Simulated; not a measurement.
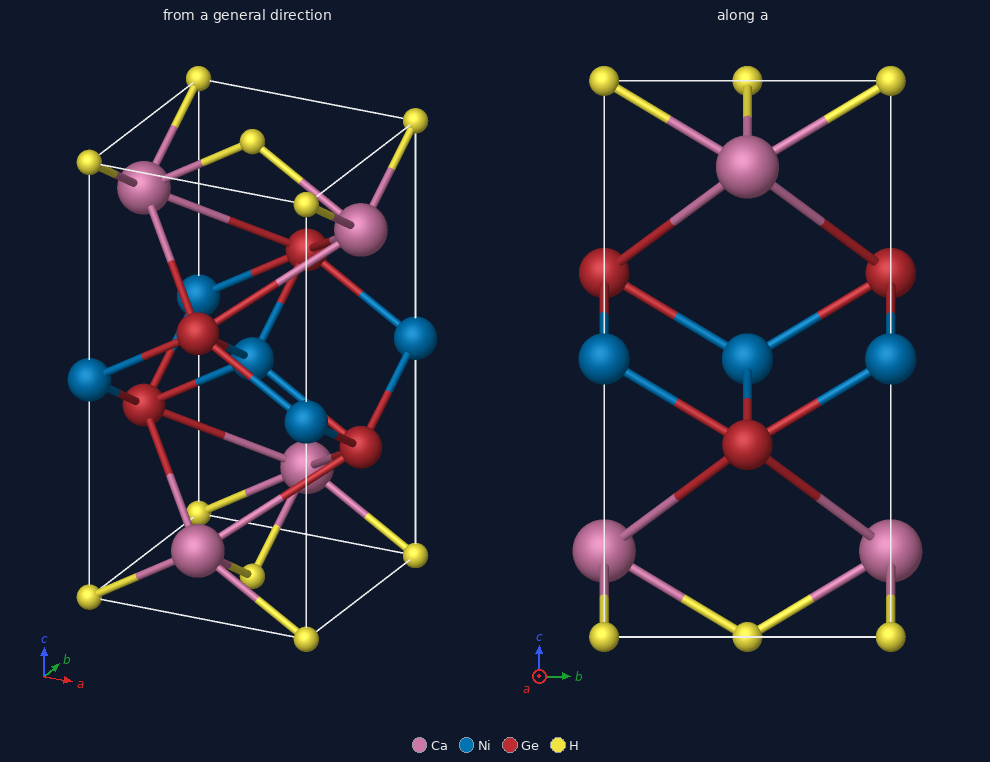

Shown here is a ball-and-stick view of the crystal, taken from a general direction and along the a axis. The frame is the conventional unit cell; atoms at its boundary are shown with their periodic copies.

Lattice: a = 4.00 Å, b = 4.00 Å, c = 7.76 Å, α = 90.00°, β = 90.00°, γ = 90.00°.

Counted as bonded: Ca–Ge up to 3.85 Å, Ca–H up to 2.79 Å, Ge–Ni up to 2.94 Å (cut-off distances).

What is the chemical formula?

CaNiGeH. The cell holds 2 Ca, 2 Ni, 2 Ge, 2 H, counting shared atoms by their share.

Determine the space group.

P4/nmm (No. 129), with Ca on 2c, Ni on 2b, Ge on 2c and H on 2a.

The cell started as a structure as deposited in the Crystallography Open Database. Earlier steps of the study may have refined or changed the cell and positions. The program was used for an electronic-structure calculation on it.

Timing: the run behind this (8 atoms in its input) took 20 s of wall time on 4 threads of Arm Neoverse V1, with a peak memory of 0.98 GiB. The host was shared, so the time is rough. The program was a development build.
